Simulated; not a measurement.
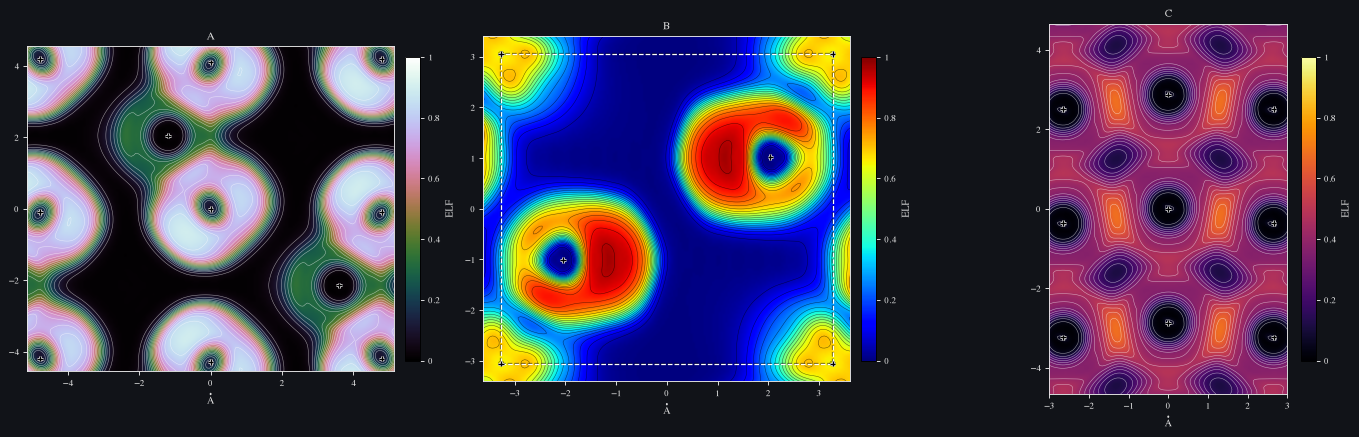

The electron localisation function of 3 systems, each on a plane through atoms (crosses mark nuclei in the plane).

All numbers below come from Kohn-Sham DFT of a periodic cell, HSE06, built-in PAW.

System 1: GeSe2, the (110) plane of the conventional cell. Space group I-42d; a cell that goes back to a database of computed crystals (as listed there, or changed since), not necessarily the ambient phase.

```cif
data_structure
_symmetry_space_group_name_H-M 'P 1'
_symmetry_Int_Tables_number 1
_cell_length_a 5.9366
_cell_length_b 5.9366
_cell_length_c 9.5713
_cell_angle_alpha 90.000
_cell_angle_beta 90.000
_cell_angle_gamma 90.000
_cell_volume 337.33
loop_
_atom_site_label
_atom_site_type_symbol
_atom_site_fract_x
_atom_site_fract_y
_atom_site_fract_z
_atom_site_occupancy
Se1 Se 0.25000 0.23796 0.87500 1
Se2 Se 0.75000 0.73796 0.37500 1
Se3 Se 0.23796 0.75000 0.12500 1
Se4 Se 0.73796 0.25000 0.62500 1
Se5 Se 0.76204 0.25000 0.12500 1
Se6 Se 0.26204 0.75000 0.62500 1
Se7 Se 0.25000 0.26204 0.37500 1
Se8 Se 0.75000 0.76204 0.87500 1
Ge1 Ge 0.00000 0.00000 0.00000 1
Ge2 Ge 0.50000 0.50000 0.50000 1
Ge3 Ge 0.00000 0.50000 0.25000 1
Ge4 Ge 0.50000 0.00000 0.75000 1
```

System 2: Ge, the (100) plane of the conventional cell. Space group Imma; a cell that goes back to a database of computed crystals (as listed there, or changed since), not necessarily the ambient phase.

```cif
data_structure
_symmetry_space_group_name_H-M 'P 1'
_symmetry_Int_Tables_number 1
_cell_length_a 4.9918
_cell_length_b 5.3017
_cell_length_c 2.8739
_cell_angle_alpha 90.000
_cell_angle_beta 90.000
_cell_angle_gamma 90.000
_cell_volume 76.06
loop_
_atom_site_label
_atom_site_type_symbol
_atom_site_fract_x
_atom_site_fract_y
_atom_site_fract_z
_atom_site_occupancy
Ge1 Ge 0.00000 0.75000 0.06406 1
Ge2 Ge 0.50000 0.25000 0.56406 1
Ge3 Ge 0.00000 0.25000 0.93594 1
Ge4 Ge 0.50000 0.75000 0.43594 1
```

System 3: PtS2, the (110) plane of the conventional cell. Space group P-3m1.

```cif
data_structure
_symmetry_space_group_name_H-M 'P 1'
_symmetry_Int_Tables_number 1
_cell_length_a 3.5272
_cell_length_b 3.5272
_cell_length_c 6.5355
_cell_angle_alpha 90.000
_cell_angle_beta 90.000
_cell_angle_gamma 120.000
_cell_volume 70.42
loop_
_atom_site_label
_atom_site_type_symbol
_atom_site_fract_x
_atom_site_fract_y
_atom_site_fract_z
_atom_site_occupancy
Pt1 Pt 0.00000 0.00000 0.00000 1
S1 S 0.66667 0.33333 0.81272 1
S2 S 0.33333 0.66667 0.18728 1
```

Which map belongs to which system?

Answer. Panel A is system 1, GeSe2: the plane holds Se and Ge. Ge–Se (2.37 Å): the ELF is about 0.75 at the midpoint. Panel B is system 3, PtS2: the plane holds Pt and S. Pt–S (2.38 Å): the ELF peaks at about 0.90 in the valence shell of S, 0.8 Å from its nucleus, and is about 0.50 at the midpoint. Panel C is system 2, Ge: the plane holds Ge. Ge–Ge (2.68 Å): the ELF peaks at about 0.70 between the atoms.

Wall times: HSE06 band structure (2 runs, 2 to 6 atoms), 2.8 to 3 min each; HSE06 cell relaxation (3 atoms), 4.2 min. They ran on one NVIDIA H100 GPU, with 2 threads of AMD EPYC 7R13 (Zen 3). Each time covers all that its run computed. The hosts were shared, so the times are rough. The program was a development build.
